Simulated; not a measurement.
# Geometry relaxation of Mg8O8F (charge −1) (part 1 of 2)

System: Mg8O8F (defect cell, 17 atoms in the cell, total charge −1).
Method: DFT PBE-D3(BJ), scalar-relativistic, plane waves, PAW, PAW set soft_1, no spin polarisation.

The structure derives from an entry of the Crystallography Open Database. It belongs to a series of runs on one base structure; here: start relaxed.

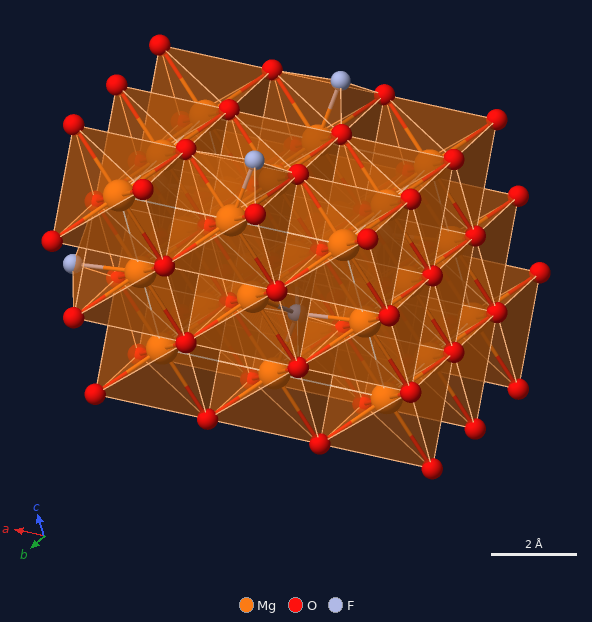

**Figure 1.** The structure as given in the input (polyhedral view of the cell of the calculation, seen at an oblique angle; polyhedra are completed across the faces of the cell). An atom can appear more than once, as a periodic image.

Results in brief:

```tsv
quantity	value
outcome	converged
electrons treated	136
free energy	−20740.0755 eV
Fermi energy	15.474 eV
final volume	125.14 Å³
largest force (length of the vector) at the end	0.059 eV/Å
hardware	1 thread of Arm Neoverse N1, 24 GiB of memory available, shared host
wall time	36 s
peak memory	0.4 GiB
```

The cell is charged and computed with a neutralising background, so its energy and pressure depend on the cell and aren't those of a real crystal. The k-point mesh is coarse for a cell of this size, so the results may not be converged.

The input:
```yaml
crystal:
  lattice:
    - [0.0, 3.97, 3.97]
    - [3.97, 0.0, 3.97]
    - [3.97, 3.97, 0.0]
  atoms:
    - { symbol: Mg, position: [0.0, 0.0, 0.0] }
    - { symbol: O, position: [0.25, 0.25, 0.25] }
    - { symbol: Mg, position: [0.0, 0.0, 0.5] }
    - { symbol: O, position: [0.25, 0.25, 0.75] }
    - { symbol: Mg, position: [0.0, 0.5, 0.0] }
    - { symbol: O, position: [0.25, 0.75, 0.25] }
    - { symbol: Mg, position: [0.0, 0.5, 0.5] }
    - { symbol: O, position: [0.25, 0.75, 0.75] }
    - { symbol: Mg, position: [0.5, 0.0, 0.0] }
    - { symbol: O, position: [0.75, 0.25, 0.25] }
    - { symbol: Mg, position: [0.5, 0.0, 0.5] }
    - { symbol: O, position: [0.75, 0.25, 0.75] }
    - { symbol: Mg, position: [0.5, 0.5, 0.0] }
    - { symbol: O, position: [0.75, 0.75, 0.25] }
    - { symbol: Mg, position: [0.5, 0.5, 0.5] }
    - { symbol: O, position: [0.75, 0.75, 0.75] }
    - { symbol: F, position: [0.3763048, 0.8722517, 0.36392] }
total_charge: -1
basis:
  ecutwfc: 420.0
kpoints:
  mp_grid: { grid: [2, 2, 2] }
hamiltonian:
  xc: pbe
  dispersion: d3bj
  pseudopotentials: { kind: paw, paw: { folder: soft_1 } }
scf:
  occupations: { method: fermi_dirac, width: 0.02 }
  lower_state_search: "off"
relax:
  f_tol: 0.08
  max_steps: 25
  adjacent_minimum: "off"
```

Command:
```bash
dft run input.yaml --threads 1 --pin off --max-ram 3072MiB --backend cpu --events-out ev --progress --plain --runs-dir out
```

Output:
```
Engine: dft, aarch64-unknown-linux-gnu
Pseudopotentials: kind: paw
Pseudopotential: Mg, paw, valence charge 10, recommended cutoff 420 eV (normal), [file]
Pseudopotential: O, paw, valence charge 6, recommended cutoff 420 eV (normal), [file]
Pseudopotential: F, paw, valence charge 7, recommended cutoff 420 eV (normal), [file]
Functional definition: PBE
  parameter kappa = 0.804
  parameter beta = 0.06672455060314922
  exchange = pbe_x(kappa = kappa, mu = beta*pi^2/3)
  correlation = pbe_c(beta = beta)
Crystal: 17 atoms, lattice volume = 125.142 Å³
Basis set: ecut = 420 eV, 2445 PW (Γ), exchange–correlation on 80×80×80 points (8 copies of the dense FFT grid, shifted against one another)
Bands: 85, of which v1, the nominal top of the filled ones, is band 68 counted from 1 (67 counted from 0)
Symmetry: 1 space group operations
Space group: P1 (ITA 1), of the structure as read, at distance tolerance 5.0e-5 Å
k-points: 8
Non-local potential: Mg, projectors of the file, l = 0: 3, l = 1: 2, l = 2: 1
Non-local potential: O, projectors of the file, l = 0: 2, l = 1: 2, l = 2: 1
Non-local potential: F, projectors of the file, l = 0: 2, l = 1: 2, l = 2: 1
PAW form: soft (Blöchl's): semilocal exchange-correlation on the pseudo side does not see the compensation charge
PAW one-centre angular grid: Mg, 110 points (default); XC on 64 Gauss nodes
PAW one-centre angular grid: O, 110 points (default); XC on 64 Gauss nodes
PAW one-centre angular grid: F, 110 points (default); XC on 64 Gauss nodes
Initial density: superposition of atomic densities (chi_scale 0.1, normalization cell, long waves kept (reshape's long-wave potential 0.12 eV rms))
Initial wavefunctions: pseudopotential atomic-orbital guess
Functional: x = pbe(κ = 0.804, μ = 0.2195149727645171), c = pbe(β = 0.06672455060314922)
SCF iter   1: F=—  HF=-20736.704949 eV  |F-HF|=—  |Δ(HF+E_count)|=         —  Δρ=9.23e-2  dr2=1.08e1  ethr=3.10e-3  ⟨swp⟩=6.0  Hψ=2874  notcnv=0
preconditioner: auto → Resta (q_TF=auto, 2.766 Å⁻¹)  ε∞=3.6  [insulator: Δε(μ)=0.162 eV  Ē_g=17.454 eV  σ=0.020 eV  W_gap=0.97  n_scr=58 (ndim 8)  ℏωp=28.2 eV  f_vac=0.000  D(μ)=0.42/eV (n_scr^D=0)  ε∞_Penn≈3.6]
SCF iter   2: F=—  HF=-20735.092314 eV  |F-HF|=—  |Δ(HF+E_count)|=    1.61e0  Δρ=4.51e-2  dr2=2.85e0  ethr=3.10e-3  ⟨swp⟩=2.5  Hψ=1133  notcnv=0  defer=83
SCF iter   3: F=—  HF=-20734.823730 eV  |F-HF|=—  |Δ(HF+E_count)|=   2.69e-1  Δρ=1.09e-2  dr2=1.95e-1  ethr=2.10e-3  ⟨swp⟩=3.0  Hψ=1096  notcnv=0  defer=83
SCF iter   4: F=—  HF=-20734.792554 eV  |F-HF|=—  |Δ(HF+E_count)|=   3.12e-2  Δρ=3.49e-3  dr2=1.20e-2  ethr=1.43e-4  ⟨swp⟩=3.0  Hψ=1162  notcnv=0  defer=83
SCF iter   5: F=—  HF=-20734.790888 eV  |F-HF|=—  |Δ(HF+E_count)|=   1.67e-3  Δρ=7.79e-4  dr2=1.44e-3  ethr=8.80e-6  ⟨swp⟩=2.0  Hψ=1058  notcnv=0  defer=83
SCF iter   6: F=—  HF=-20734.790399 eV  |F-HF|=—  |Δ(HF+E_count)|=   4.90e-4  Δρ=1.99e-4  dr2=9.97e-5  ethr=1.06e-6  ⟨swp⟩=2.1  Hψ=964  notcnv=0  defer=83
SCF iter   7: F=-20734.790365 eV  HF=-20734.790367 eV  |F-HF|=2.43e-6  |Δ(HF+E_count)|=   3.14e-5  Δρ=6.64e-5  dr2=4.35e-6  ethr=7.33e-8  ⟨swp⟩=4.0  Hψ=2247  notcnv=0
SCF 1 converged in 7 iterations: F = -20734.790365 eV  dr2 = 4.35e-6
  greatest PAW one-centre occupation: 1.000 electrons in one spin orbital (limit 2), on the Mg atom at site 8 (counted from 0), in its partial waves of l = 1
relax step   1: F+E_penalty+E_count = -20734.79036467 eV  Δ(F+E_penalty+E_count) = +0.000e0 eV  max|allowed force component| = 8.529e0 eV/Å  Δτ_max = 0.0000 Å  (7 SCF iters, dr2 threshold 1.00e-4 eV, accepted)
Initial density: handed on by an earlier stage of this run
Initial wavefunctions: those handed on with the density
iter 1 solved again at ethr=1.06e-4 eV; its pass at ethr=3.10e-3 eV (dr2=1.44e-1 eV) is discarded
SCF iter   1: F=—  HF=-20739.338253 eV  |F-HF|=—  |Δ(HF+E_count)|=         —  Δρ=1.74e-2  dr2=1.42e-1  ethr=1.06e-4  ⟨swp⟩=1.6  Hψ=2557  notcnv=0  defer=74
preconditioner: auto → Resta (q_TF=auto, 2.766 Å⁻¹)  ε∞=3.4  [insulator: Δε(μ)=4.067 eV  Ē_g=18.116 eV  σ=0.020 eV  W_gap=1.00  n_scr=58 (ndim 8)  ℏωp=28.2 eV  f_vac=0.000  D(μ)=0.00/eV (n_scr^D=0)  ε∞_Penn≈3.4]
SCF iter   2: F=—  HF=-20739.314470 eV  |F-HF|=—  |Δ(HF+E_count)|=   2.38e-2  Δρ=6.74e-3  dr2=1.64e-2  ethr=1.05e-4  ⟨swp⟩=2.0  Hψ=956  notcnv=0  defer=74
SCF iter   3: F=—  HF=-20739.316713 eV  |F-HF|=—  |Δ(HF+E_count)|=   2.24e-3  Δρ=2.72e-3  dr2=2.55e-3  ethr=1.21e-5  ⟨swp⟩=2.0  Hψ=877  notcnv=0  defer=74
SCF iter   4: F=—  HF=-20739.317539 eV  |F-HF|=—  |Δ(HF+E_count)|=   8.26e-4  Δρ=3.68e-4  dr2=8.12e-5  ethr=1.88e-6  ⟨swp⟩=2.0  Hψ=894  notcnv=0  defer=74
SCF iter   5: F=—  HF=-20739.317571 eV  |F-HF|=—  |Δ(HF+E_count)|=   3.20e-5  Δρ=1.25e-4  dr2=1.23e-5  ethr=5.97e-8  ⟨swp⟩=4.0  Hψ=2085  notcnv=0
SCF iter   6: F=-20739.317573 eV  HF=-20739.317573 eV  |F-HF|=9.14e-8  |Δ(HF+E_count)|=   1.41e-6  Δρ=2.41e-5  dr2=5.39e-7  ethr=9.05e-9  ⟨swp⟩=3.0  Hψ=1800  notcnv=0
SCF 2 converged in 6 iterations: F = -20739.317573 eV  dr2 = 5.39e-7
  greatest PAW one-centre occupation: 1.000 electrons in one spin orbital (limit 2), on the Mg atom at site 6 (counted from 0), in its partial waves of l = 1
relax step   2: F+E_penalty+E_count = -20739.31757259 eV  Δ(F+E_penalty+E_count) = -4.527e0 eV  max|allowed force component| = 2.531e0 eV/Å  Δτ_max = 0.1625 Å  (6 SCF iters, dr2 threshold 1.00e-4 eV, accepted)
SCF iter   1: F=—  HF=-20740.044641 eV  |F-HF|=—  |Δ(HF+E_count)|=         —  Δρ=9.72e-3  dr2=7.95e-2  ethr=3.05e-4  ⟨swp⟩=5.9  Hψ=1562  notcnv=0  defer=74
preconditioner: auto → Resta (q_TF=auto, 2.766 Å⁻¹)  ε∞=3.4  [insulator: Δε(μ)=4.330 eV  Ē_g=18.062 eV  σ=0.020 eV  W_gap=1.00  n_scr=58 (ndim 8)  ℏωp=28.2 eV  f_vac=0.000  D(μ)=0.00/eV (n_scr^D=0)  ε∞_Penn≈3.4]
SCF iter   2: F=—  HF=-20740.024021 eV  |F-HF|=—  |Δ(HF+E_count)|=   2.06e-2  Δρ=3.68e-3  dr2=1.06e-2  ethr=5.85e-5  ⟨swp⟩=2.1  Hψ=1136  notcnv=0  defer=74
SCF iter   3: F=—  HF=-20740.021687 eV  |F-HF|=—  |Δ(HF+E_count)|=   2.33e-3  Δρ=1.21e-3  dr2=1.19e-3  ethr=7.79e-6  ⟨swp⟩=2.0  Hψ=884  notcnv=0  defer=74
SCF iter   4: F=—  HF=-20740.021527 eV  |F-HF|=—  |Δ(HF+E_count)|=   1.60e-4  Δρ=2.41e-4  dr2=4.59e-5  ethr=8.73e-7  ⟨swp⟩=2.0  Hψ=854  notcnv=0  defer=74
SCF iter   5: F=-20740.021527 eV  HF=-20740.021529 eV  |F-HF|=1.72e-6  |Δ(HF+E_count)|=   1.59e-6  Δρ=9.24e-5  dr2=6.87e-6  ethr=3.38e-8  ⟨swp⟩=4.0  Hψ=2088  notcnv=0
SCF 3 converged in 5 iterations: F = -20740.021527 eV  dr2 = 6.87e-6
relax step   3: F+E_penalty+E_count = -20740.02152720 eV  Δ(F+E_penalty+E_count) = -7.040e-1 eV  max|allowed force component| = 7.486e-1 eV/Å  Δτ_max = 0.0787 Å  (5 SCF iters, dr2 threshold 1.00e-4 eV, accepted)
SCF iter   1: F=—  HF=-20740.059295 eV  |F-HF|=—  |Δ(HF+E_count)|=         —  Δρ=5.77e-3  dr2=2.91e-2  ethr=1.46e-4  ⟨swp⟩=5.8  Hψ=1511  notcnv=0  defer=74
preconditioner: auto → Resta (q_TF=auto, 2.766 Å⁻¹)  ε∞=3.5  [insulator: Δε(μ)=4.169 eV  Ē_g=17.992 eV  σ=0.020 eV  W_gap=1.00  n_scr=58 (ndim 8)  ℏωp=28.2 eV  f_vac=0.000  D(μ)=0.00/eV (n_scr^D=0)  ε∞_Penn≈3.5]
SCF iter   2: F=—  HF=-20740.053936 eV  |F-HF|=—  |Δ(HF+E_count)|=   5.36e-3  Δρ=2.53e-3  dr2=5.67e-3  ethr=2.14e-5  ⟨swp⟩=2.0  Hψ=1134  notcnv=0  defer=74
SCF iter   3: F=—  HF=-20740.053178 eV  |F-HF|=—  |Δ(HF+E_count)|=   7.58e-4  Δρ=6.81e-4  dr2=4.13e-4  ethr=4.17e-6  ⟨swp⟩=2.0  Hψ=1092  notcnv=0  defer=74
SCF iter   4: F=—  HF=-20740.053157 eV  |F-HF|=—  |Δ(HF+E_count)|=   2.14e-5  Δρ=1.34e-4  dr2=1.23e-5  ethr=3.61e-8  ⟨swp⟩=3.0  Hψ=2886  notcnv=0
SCF iter   5: F=-20740.053159 eV  HF=-20740.053160 eV  |F-HF|=1.61e-6  |Δ(HF+E_count)|=   3.29e-6  Δρ=5.93e-5  dr2=2.59e-6  ethr=9.06e-9  ⟨swp⟩=4.0  Hψ=2004  notcnv=0
SCF 4 converged in 5 iterations: F = -20740.053159 eV  dr2 = 2.59e-6
relax step   4: F+E_penalty+E_count = -20740.05315858 eV  Δ(F+E_penalty+E_count) = -3.163e-2 eV  max|allowed force component| = 3.460e-1 eV/Å  Δτ_max = 0.0359 Å  (5 SCF iters, dr2 threshold 4.90e-5 eV, accepted)
SCF iter   1: F=—  HF=-20740.075492 eV  |F-HF|=—  |Δ(HF+E_count)|=         —  Δρ=2.52e-3  dr2=3.81e-3  ethr=3.79e-5  ⟨swp⟩=5.1  Hψ=1328  notcnv=0  defer=74
preconditioner: auto → Resta (q_TF=auto, 2.766 Å⁻¹)  ε∞=3.4  [insulator: Δε(μ)=4.444 eV  Ē_g=18.061 eV  σ=0.020 eV  W_gap=1.00  n_scr=58 (ndim 8)  ℏωp=28.2 eV  f_vac=0.000  D(μ)=0.00/eV (n_scr^D=0)  ε∞_Penn≈3.4]
SCF iter   2: F=—  HF=-20740.075247 eV  |F-HF|=—  |Δ(HF+E_count)|=   2.44e-4  Δρ=9.72e-4  dr2=3.69e-4  ethr=2.80e-6  ⟨swp⟩=2.0  Hψ=1126  notcnv=0  defer=74
SCF iter   3: F=—  HF=-20740.075417 eV  |F-HF|=—  |Δ(HF+E_count)|=   1.70e-4  Δρ=3.96e-4  dr2=7.06e-5  ethr=2.71e-7  ⟨swp⟩=2.9  Hψ=1073  notcnv=0  defer=74
SCF iter   4: F=-20740.075457 eV  HF=-20740.075458 eV  |F-HF|=6.47e-7  |Δ(HF+E_count)|=   4.10e-5  Δρ=5.68e-5  dr2=2.09e-6  ethr=7.70e-9  ⟨swp⟩=3.0  Hψ=2857  notcnv=0
SCF 5 converged in 4 iterations: F = -20740.075457 eV  dr2 = 2.09e-6
  greatest PAW one-centre occupation: 1.000 electrons in one spin orbital (limit 2), on the Mg atom at site 4 (counted from 0), in its partial waves of l = 1
relax step   5: F+E_penalty+E_count = -20740.07545713 eV  Δ(F+E_penalty+E_count) = -2.230e-2 eV  max|allowed force component| = 3.865e-2 eV/Å  Δτ_max = 0.0133 Å  (4 SCF iters, dr2 threshold 1.05e-5 eV, accepted)
iter 1 solved again at ethr=1.78e-9 eV; its pass at ethr=3.10e-3 eV (dr2=2.42e-6 eV) is discarded
SCF iter   1: F=—  HF=-20740.075438 eV  |F-HF|=—  |Δ(HF+E_count)|=         —  Δρ=6.02e-5  dr2=2.39e-6  ethr=1.78e-9  ⟨swp⟩=1.0  Hψ=1638  notcnv=0  defer=74
preconditioner: auto → Resta (q_TF=auto, 2.766 Å⁻¹)  ε∞=3.4  [insulator: Δε(μ)=4.403 eV  Ē_g=18.050 eV  σ=0.020 eV  W_gap=1.00  n_scr=58 (ndim 8)  ℏωp=28.2 eV  f_vac=0.000  D(μ)=0.00/eV (n_scr^D=0)  ε∞_Penn≈3.4]
SCF iter   2: F=—  HF=-20740.075458 eV  |F-HF|=—  |Δ(HF+E_count)|=   1.96e-5  Δρ=2.22e-5  dr2=2.86e-7  ethr=1.76e-9  ⟨swp⟩=2.9  Hψ=1099  notcnv=0  defer=74
SCF iter   3: F=-20740.075458 eV  HF=-20740.075458 eV  |F-HF|=8.87e-8  |Δ(HF+E_count)|=   2.01e-7  Δρ=1.23e-5  dr2=8.89e-8  ethr=7.35e-11  ⟨swp⟩=4.5  Hψ=2092  notcnv=0
SCF 6 converged in 3 iterations: F = -20740.075458 eV  dr2 = 8.89e-8
relax step   6: F+E_penalty+E_count = -20740.07545811 eV  Δ(F+E_penalty+E_count) = -9.822e-7 eV  max|allowed force component| = 3.862e-2 eV/Å  Δτ_max = 0.0000 Å  (3 SCF iters, accepted)
```

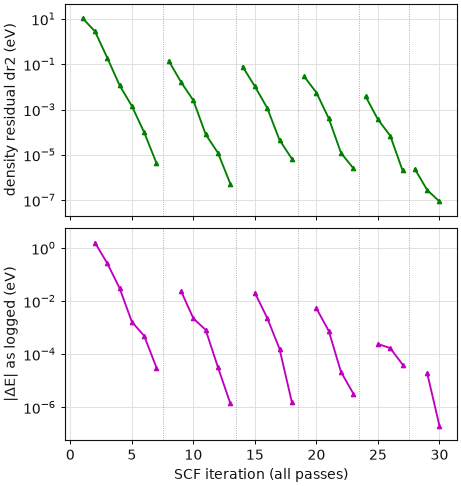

**Figure 2.** Convergence of the self-consistent field: density residual dr2 and size of the energy change against the SCF iteration. The dotted lines part the SCF passes of the relaxation: geometry steps, rejected trials and re-solves on a re-selected basis. The 6 passes take 3 to 7 iterations each, 30 in all.

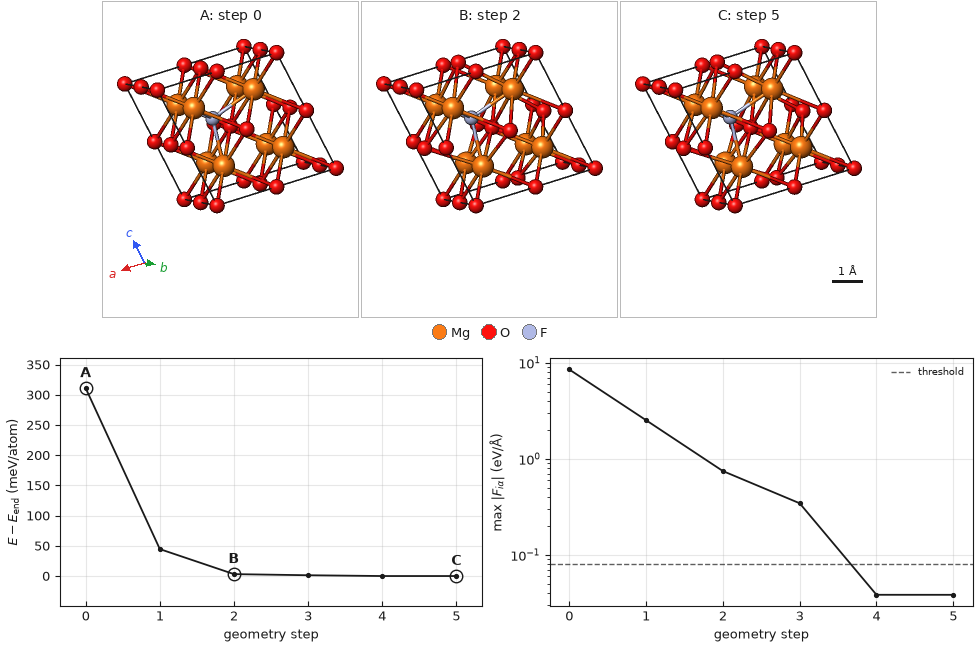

**Figure 3.** Frames of the relaxation (ball-and-stick view of the cell of the calculation (origin shifted), seen at an oblique angle) above the curves, on which the letters mark them (the first geometry is step 0 here and step 1 in the log).
